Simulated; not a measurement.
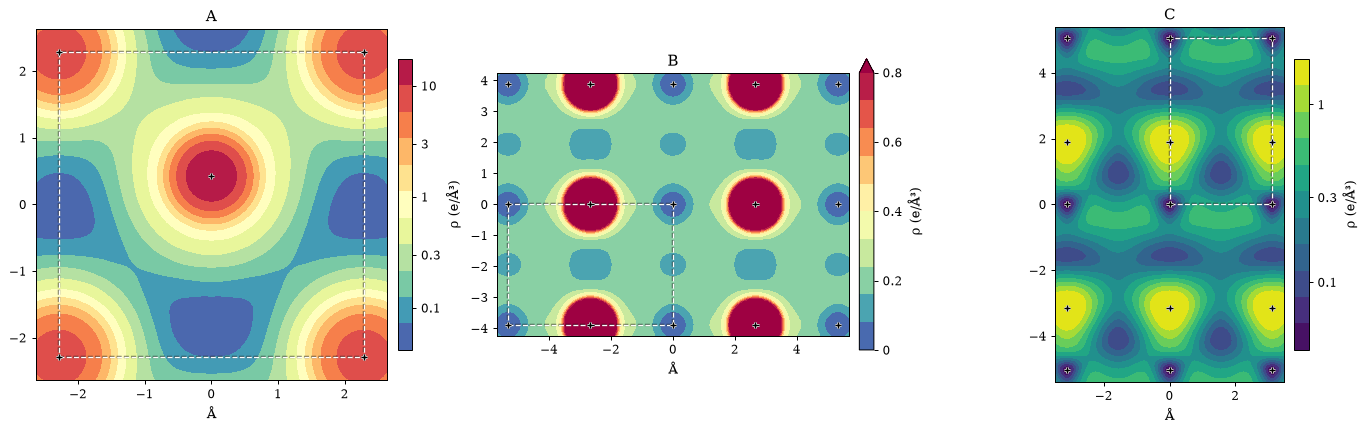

The valence pseudo-density of 3 systems, each on a plane through atoms (crosses mark nuclei in the plane).

Method: DFT r2SCAN, scalar-relativistic, plane waves, PAW.

System 1: SiC, the (100) plane of the conventional cell. Space group P6₃mc; changed on purpose from its base cell (strain +0.0150 x Voigt [1, 1, 0, 0, 0, 0], atoms carried along); computed pressure about −6 GPa in this cell.

System 2: Al3Cu, the (010) plane of the conventional cell. Space group Cmmm; a structure from a database of computed crystals, not necessarily the ambient phase; changed on purpose from its base cell (strain +0.0625 x Voigt [0, 0, 0, 0, 0, 1], atoms carried along); computed without spin polarisation.

System 3: BiTe, the (010) plane of the conventional cell. Space group Imm2; changed on purpose from its base cell (atom 2 (Te) moved by (-0.300, -0.300) A along y and z); not relaxed (largest force 0.9 eV/Å); computed pressure about 3 GPa in this cell; computed without spin polarisation.

**Match each panel to its system.**

Panel A is system 3, BiTe: the plane holds Bi and Te. Bi–Te (2.95 Å): ρ is about 0.34 e/Å³ halfway. Panel B is system 2, Al3Cu: the plane holds Al and Cu. Al–Cu (2.66 Å): ρ is about 0.25 e/Å³ halfway. Panel C is system 1, SiC: the plane holds Si and C. Si–C (1.90 Å): the density is about 0.89 e/Å³ at the midpoint.

Time and hardware: 3 timed runs behind this (r2SCAN single point; inputs of 2 to 4 atoms) needed 19 s to 4.5 min of wall time each, on one thread of Intel Xeon at 2.5 GHz (Skylake/Cascade Lake). Launch command: `dft run input.yaml --threads 1 --pin off --max-ram 2560MiB --backend cpu --events-out ev --progress --plain --runs-dir out`. The hosts were shared, so the times are rough. The program was a development build.
